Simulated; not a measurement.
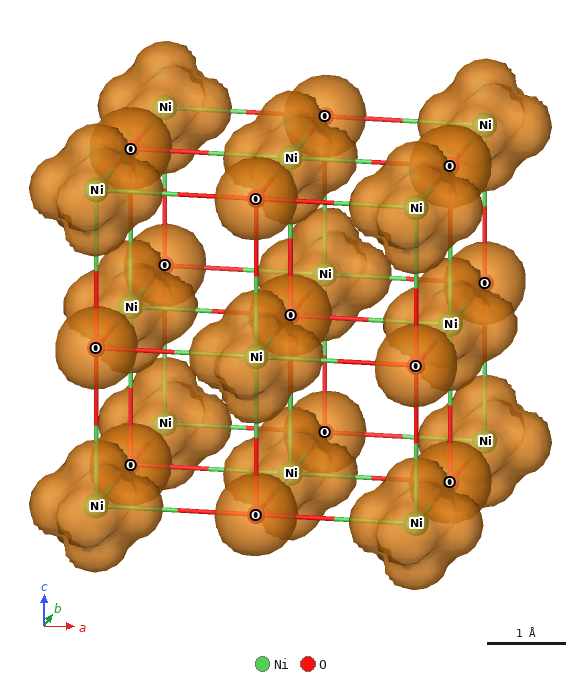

Figure. NiO. Isosurface of the spin density at +0.15 e/Å³ (orange), seen slightly off an axis. Sticks mark near contacts.

Space group Fm-3m; spin-polarised.

The calculation used an electronic-structure code, DFT PBE, scalar-relativistic, plane waves, PAW.

Core electrons are frozen (PAW), and the valence fields are smoothed inside the atomic spheres.

```
CELL_PARAMETERS angstrom
4.21635 0.00000 0.00000
0.00000 4.21635 0.00000
0.00000 0.00000 4.21635
ATOMIC_POSITIONS crystal
Ni 0.00000 0.00000 0.00000
Ni 0.50000 0.50000 0.00000
Ni 0.50000 0.00000 0.50000
Ni 0.00000 0.50000 0.50000
O 0.50000 0.00000 0.00000
O 0.00000 0.50000 0.00000
O 0.00000 0.00000 0.50000
O 0.50000 0.50000 0.50000
```

Question: Describe the spin distribution.

Answer: The largest spin moments sit on Ni: +1.5 μB (×4) in one cell of 8 atoms, with smaller moments on other sites: O (up to +0.29 μB): parallel main moments, as they must be, since the calculation's own cell holds one magnetic site. The cell of the calculation (2 atoms) carries 1.8 μB of net spin moment.

Timing: a run of the PBE cell relaxation behind this (2 atoms in its input) needed 85 s on one thread of Arm Neoverse V1. Command: `dft run input.yaml --threads 1 --pin off --max-ram 2560MiB --backend cpu --events-out ev --progress --plain --runs-dir out`. The host was shared, and the program was a development build.
